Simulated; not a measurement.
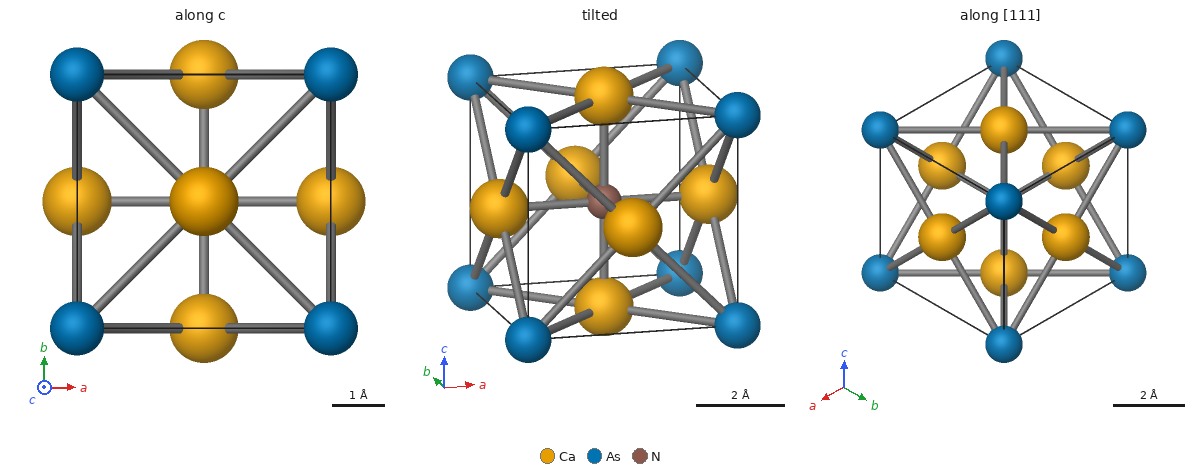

The crystal in a ball-and-stick representation, seen along the c axis, slightly off an axis and along [111]. The frame is the conventional unit cell; atoms at its boundary are shown with their periodic copies.

Cell dimensions are a = 4.96 Å, b = 4.96 Å, c = 4.96 Å, α = 90.00°, β = 90.00°, γ = 90.00°.

Bonds shown: As–Ca up to 3.84 Å, Ca–N up to 3.13 Å (cut-off distances).

The composition is Ca$_{3}$AsN.

**What is the Hermann-Mauguin symbol of the space group?**

Pm-3m (No. 221), with Ca on 3c, As on 1a and N on 1b.

**Which known structure type is this?**

Cubic antiperovskite.

**What are the neighbours of N?**

Six Ca in an octahedral arrangement at about 2.5 Å.

**How far does the bonding extend?**

The bonds build a three-dimensional framework.

The initial geometry was a structure listed in the Materials Project. The cell was then strained or its atoms displaced on purpose. A calculation with the program used it as input.

At this level of theory the cell isn't at rest (stretched, at -8 GPa), so its distances can differ from those at equilibrium, the more so the softer the solid.

The PBEsol single point behind this (5 atoms in its input) needed 7.7 s of wall time on one thread (processor not recorded). The program was a development build.
